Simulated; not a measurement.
# A series of single points on W

System: W (Immm, 1 atom in the cell).
Method: DFT r2SCAN, scalar-relativistic, plane waves, PAW, no spin polarisation.

The 7 runs differ only in the geometry, by a strain of the cell at fixed fractional positions. Against run 4, the strain is εxx = −0.93 η and εyy = η. The structure derives from an entry of the Crystallography Open Database.

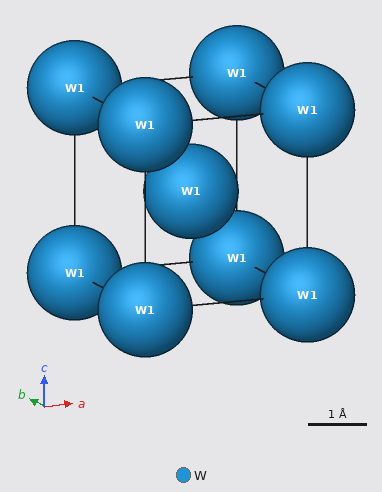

Figure 1. The structure of run 4 (spheres-only view of the cell 2 times as large as that of the calculation, set on its symmetry axes, seen slightly off an axis; atoms are numbered from 1 in the order of the input). An atom can appear more than once, as a periodic image.

### Input of run 4
```yaml
crystal:
  lattice:
    - [-1.65719875, 1.53740125, 1.5973]
    - [1.65719875, -1.53740125, 1.5973]
    - [1.65719875, 1.53740125, -1.5973]
  atoms:
    - { symbol: W, position: [0.0, 0.0, 0.0] }
basis:
  ecutwfc: 500
kpoints:
  mp_grid: { grid: [20, 20, 20] }
hamiltonian:
  xc: r2scan
scf:
  occupations: { method: gaussian, width: 0.15 }
output:
  forces: true
  stress: true
  eigenvalues: true
```

Command:
```bash
dft run input.yaml --threads 1 --pin off --max-ram 2560MiB --backend cpu --events-out ev --progress --plain --runs-dir out
```

Run 3 differs from it as follows:
```diff
-    - [-1.65719875, 1.53740125, 1.5973]
-    - [1.65719875, -1.53740125, 1.5973]
-    - [1.65719875, 1.53740125, -1.5973]
+    - [-1.69713125, 1.49746875, 1.5973]
+    - [1.69713125, -1.49746875, 1.5973]
+    - [1.69713125, 1.49746875, -1.5973]
```

### Results, with one run withheld

```tsv
run	strain parameter η (%)	free energy per atom, from the lowest run given (meV)	pressure (GPa)
1	−5.1948	211.48	−1.80
2	−3.8961	155.49	−3.28
3	−2.5974	?	?
4	0.0000	26.26	−6.34
5	1.2987	0.00	−6.95
6	9.0909	61.60	−5.53
7	14.2857	270.41	−0.13
```

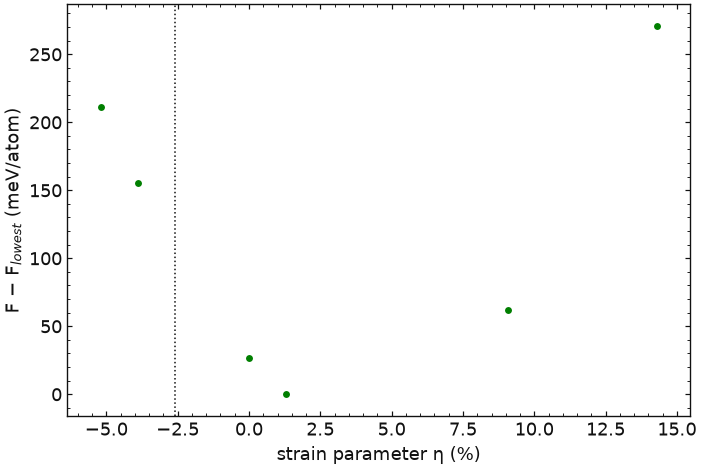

Figure 2. Free energy per atom of the runs given; the dotted line marks run 3.

Fit the runs given and predict run 3.

A cubic polynomial in the coordinate, fitted to the 6 runs given, misses them by at most 3.72 meV per atom. With x = η − 2.5974, it reads F = −10.358 − 6.458 x + 2.7646 x² − 0.013243 x³ (meV per atom). At run 3 it gives 99.65 meV per atom, and the run itself gives 104.92. The fit has its minimum at η = 3.7754 %.

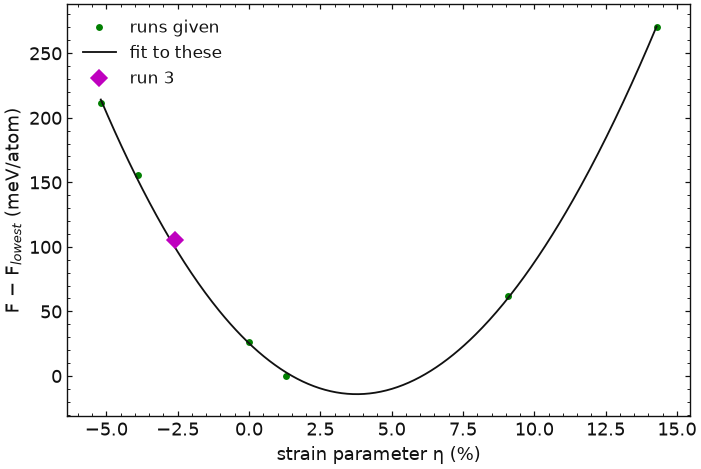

Figure 3. The fit and the withheld run.

### Output, shortened to warnings, some set-up lines, iterations and results (run 3)
```
Basis set: ecut = 500 eV, 399 PW (Γ), exchange–correlation on 96×96×96 points (64 copies of the dense FFT grid, shifted against one another)
Symmetry: 8 space group operations
k-points: 1166 of 8000
Initial density: superposition of atomic densities (neutral atoms: chi_scale 0, normalization atom), corrected by the library's trained network
[...]
SCF iter   1: F=—  HF=-10397.152277 eV  |F-HF|=—  |Δ(HF+E_count)|=         —  Δρ=6.97e-3  dr2=2.51e-3  dr2_τ=4.83e-2  ethr=1.77e-3  ⟨swp⟩=5.0  Hψ=72285  notcnv=0
SCF iter   2: F=—  HF=-10397.168043 eV  |F-HF|=—  |Δ(HF+E_count)|=   1.58e-2  Δρ=4.04e-3  dr2=6.60e-4  dr2_τ=1.32e-4  ethr=1.79e-5  ⟨swp⟩=2.9  Hψ=30740  notcnv=0
SCF iter   3: F=—  HF=-10397.168785 eV  |F-HF|=—  |Δ(HF+E_count)|=   7.42e-4  Δρ=5.79e-4  dr2=1.88e-5  dr2_τ=1.24e-5  ethr=4.72e-6  ⟨swp⟩=2.6  Hψ=19288  notcnv=0
SCF iter   4: F=—  HF=-10397.168791 eV  |F-HF|=—  |Δ(HF+E_count)|=   5.85e-6  Δρ=8.44e-5  dr2=3.42e-7  dr2_τ=4.29e-7  ethr=1.34e-7  ⟨swp⟩=2.6  Hψ=20561  notcnv=0
SCF iter   5: F=-10397.168791 eV  HF=-10397.168791 eV  |F-HF|=1.25e-8  |Δ(HF+E_count)|=   7.30e-8  Δρ=1.96e-5  dr2=1.45e-8  dr2_τ=3.68e-9  ethr=2.44e-9  ⟨swp⟩=2.6  Hψ=20359  …
SCF iter   6: F=-10397.168791 eV  HF=-10397.168791 eV  |F-HF|=2.15e-10  |Δ(HF+E_count)|=   1.44e-8  Δρ=1.85e-6  dr2=1.44e-10  dr2_τ=3.32e-11  ethr=1.04e-10  ⟨swp⟩=2.2  …
SCF 1 converged in 6 iterations: F = -10397.168791 eV  dr2 = 1.44e-10
SCF converged after 6 iterations
Free energy (F): -10397.168791 eV
Harris-Foulkes:  -10397.168791 eV  (|F-HF|=2.15e-10)
Internal energy: -10397.163755 eV  (E = F + TS)
E sigma→0 (E₀):  -10397.166273 eV
Entropy (-TS):   -0.005036 eV (-5.036 meV/atom)
Fermi energy:    21.868207 eV
--- Per-component energies (eV) ---
  E_band       = -104.028798
  E_kinetic    = 449.841277
  E_local      = -616.858798  (includes V_loc(G=0)·N_el)
  E_nonlocal   = 0.966674
  E_hartree    = 220.595811
  E_xc         = -248.773927
  E_vxc        = -259.493669  (∫ρ·V_xc dr)
  E_paw        = -8593.053929  (= ΣΔE_a)
  E_vpaw       = -133.059712  (= ΣTr[D̂ρ^β])
  E_aug_tail   = -0.000053  (compensation charges beyond the density's cutoff)
  E_vtau       = 13.383966  (kinetic-family band-sum trace: ∫τ·v_τ [+ j·A + Jᵃ·Aᵃ] dr)
  E_ewald      = -1609.292862
  E_core_change = -0.587949  (= ΣΔE_core)
  E_smearing   = -0.005036  (= −TS)
  E_closure    = -0.000000  (closes the sum)
  Σ components = -10397.168791   (vs F -10397.168791, Δ=0.00e0)
--- Forces (eV/Å), atoms counted from 1 ---
  atom   1  W      0.00000000    -0.00000000     0.00000000
  max |Σ_I F_I| component: 3.70e-32 eV/Å
--- Stress (GPa, compression-positive) ---
      -21.995759       0.000000       0.000000
        0.000000      15.419339      -0.000000
        0.000000      -0.000000      -6.993466
  P = ⅓ Tr σ = -4.5233 GPa (-45.233 kbar)
```

Notes: Spin–orbit coupling is left out, which matters for W.

Time and hardware: 7 timed runs behind this (r2SCAN single point) took 16 to 20 s of wall time each (median 18 s), on one thread of AMD EPYC 7R43 (Zen 3). The hosts were shared with other jobs. The program was a development build.
